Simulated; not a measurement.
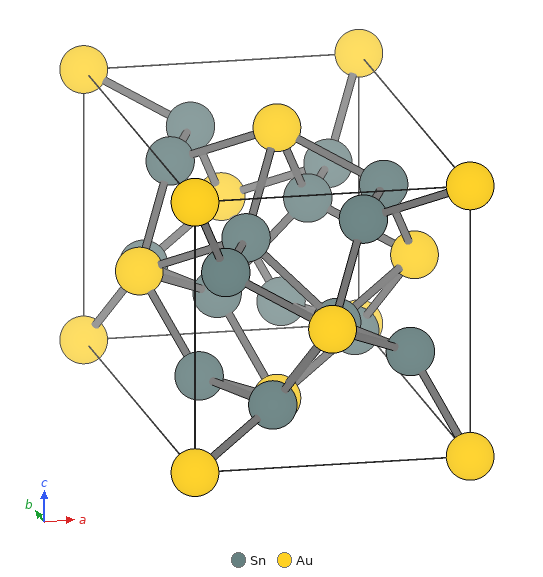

View slightly off an axis, drawn as a ball-and-stick model. The parallelepiped is the conventional unit cell. Cell: a = 6.64 Å, b = 12.04 Å, c = 6.60 Å, α = 90.00°, β = 90.00°, γ = 90.00°.

The initial geometry was a structure listed in the Materials Project. Earlier steps of the study may have refined or changed the cell and positions. A calculation with the program used it as input.

Q: What can be read from this drawing?

A: The solid is Sn4Au. The symmetry is that of Ccce (No. 68), on a base-centred orthorhombic lattice. Atoms per cell: 20 (16 Sn, 4 Au). The Sn atoms are each bonded to two Sn and two Au in a distorted tetrahedral arrangement (about 3.1 Å to Sn, 2.9 Å to Au). Au is linked to eight Sn at about 2.9 Å. The bonds build a three-dimensional framework.

Theory: DFT PBE, scalar-relativistic, plane waves, PAW. Numerical settings: a cutoff energy of 420 eV, k-points about 0.18 Å⁻¹ apart, Gaussian smearing of 0.1 eV, no spin polarisation.

Q: What is the electronic character?

A: No gap: in this calculation bands cross the Fermi level.

Q: Predict the Bader charges.

A: Sn +0.24 e; Au -0.96 e.

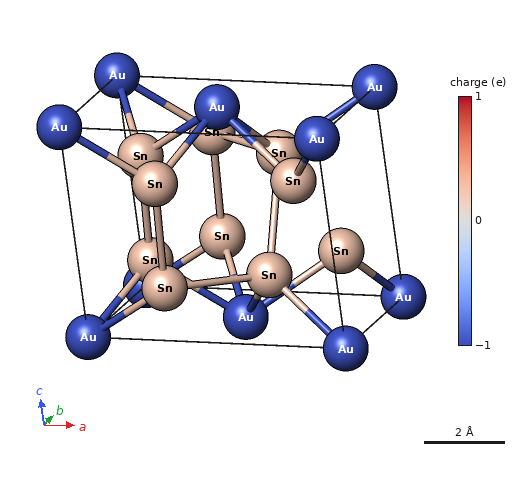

The atoms coloured by those charges. The run's cell of 10 atoms is drawn in a reduced setting, so axes and origin can differ from the first picture.

Q: Is this the optimised geometry for these settings?

A: Yes. All forces vanish to within 0.01 eV/Å. The pressure is 0.0 GPa, close to zero.

Time and hardware: the PBE single point behind this (10 atoms in its input) took 3.5 min of wall time on 2 threads of Intel Xeon Platinum 8259CL (Skylake/Cascade Lake), with a peak memory of 2.4 GiB. The command was `dft run input.yaml --threads 2 --pin off --max-ram 5120MiB --backend cpu --events-out ev --progress --plain --runs-dir out`. The host was shared with other jobs. The program was a development build.
